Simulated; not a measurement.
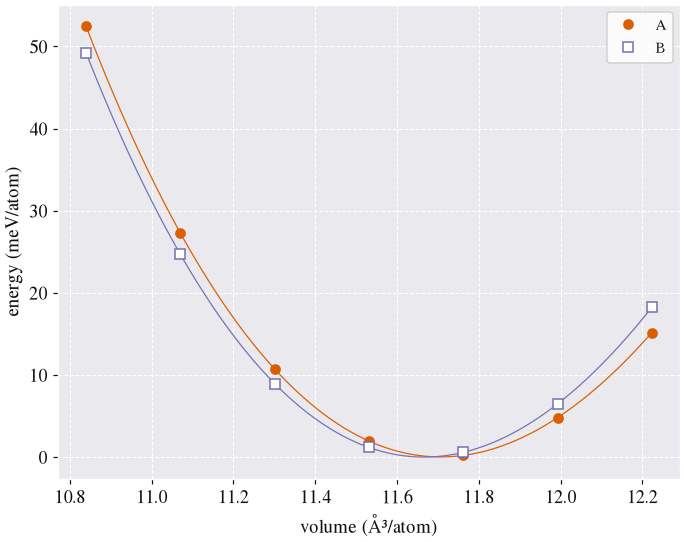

The figure compares two calculations of the energy against volume, each curve from its own zero. The first is for HfO₂, space group P2_1/c (No. 14).

The cell holds 12 atoms.

How it was computed, with an electronic-structure code: plane-wave DFT, no spin polarisation; energies at scaled volumes of the given cell, shape and fractions fixed, counted from the fit's minimum, third-order Birch-Murnaghan fit. Level: RPBE with D4.

- k mesh: 5×5×5
- occupations: Fermi–Dirac
- smearing width: 0.05 eV
- potentials: built-in PAW
- wave cutoff: 420 eV
- density cutoff: 1680 eV

In the second, the level changes from RPBE with D4 to PBE with D4.

**Which of A and B is the second calculation, and what did the change do?**

B. The equilibrium volume hardly changes (11.71 and 11.67 Å³/atom) and the bulk modulus rises from 229 to 238 GPa (+3.9 %).

For RPBE with D4, limits of the calculation: the functional was run on potentials made for another functional; the atomic fractions, and in a volume scan the shape, are frozen while scaling, which makes layered, chain and framework solids too stiff.

For PBE with D4, limits of the calculation: the atomic fractions, and in a volume scan the shape, are frozen while scaling, which makes layered, chain and framework solids too stiff.

V0 and the bulk modulus come from third-order Birch–Murnaghan fits.

Wall time of the runs with 12 atoms in the input: PBE+D4 single point (7 runs), 9.9 to 15 s each; RPBE+D4 single point (7 runs), 11 to 16 s each; PBE+D4 equation of state, 77 s; RPBE+D4 equation of state, 91 s. They ran on 2 threads of Intel Xeon at 2.6 GHz (Ice Lake). This isn't a like-for-like benchmark. The hosts were shared with other jobs. The program was a development build.
